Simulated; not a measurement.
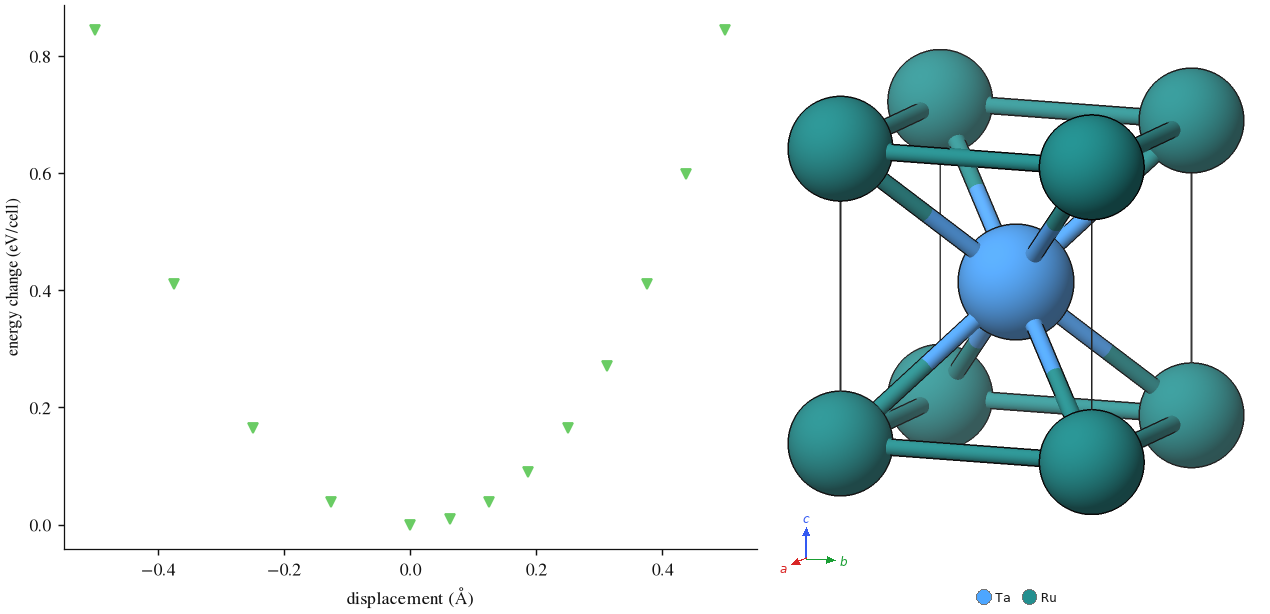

Caption: Energy change against displacement for TaRu, space group P4/mmm (No. 123). The cell is drawn beside the plot.

The points at displacement −0.375, −0.125, 0.25 and 0.5 follow from computed ones by symmetry.

The energy rises on both sides of the starting structure, which is therefore a minimum along this path. The energy change is 0.8449 eV/cell at displacement −0.5000 Å and 0.8449 eV/cell at 0.5000 Å; the lowest computed point is at displacement 0.0000 Å (0.0000 eV/cell). The harmonic force constant k (E = k x²/2 near the start) is 4.87 eV/Å².

Method: all atoms of one element of a crystal moved along a line, all else fixed, by plane-wave density functional theory with PAW datasets, free energies less that of the undisturbed cell; scalar-relativistic. Level: PBEsol, no spin polarisation.

```
       setting                                                value
   wave cutoff                                               420 eV
        k mesh                                             16×16×14
   occupations                                             Gaussian
smearing width                                              0.15 eV
       k shift                               (0, 0, 0) (mesh steps)
         start                                             as given
 moved element                                                   Ru
     direction  (-0.5562, -0.5562, -0.6174) (Cartesian unit vector)
```

Structure:
```yaml
crystal:
  lattice:
    - [3.05300, 0.00000, 0.00000]
    - [0.00000, 3.05300, 0.00000]
    - [0.00000, 0.00000, 3.38900]
  atoms:
    - { symbol: Ta, position: [0.50000, 0.50000, 0.50000] }
    - { symbol: Ru, position: [0.00000, 0.00000, 0.00000] }
```

Caveats: reference crystal is not relaxed.

Timing: 9 of the runs behind this (PBEsol single point; inputs of 2 atoms) needed 11 to 59 s of wall time each (median 39 s), on one thread of Arm Neoverse V2. Launch command: `dft run input.yaml --threads 1 --pin off --max-ram 2560MiB --backend cpu --events-out ev --progress --plain --runs-dir out`. The hosts were shared, so the times are rough. The program was a development build.
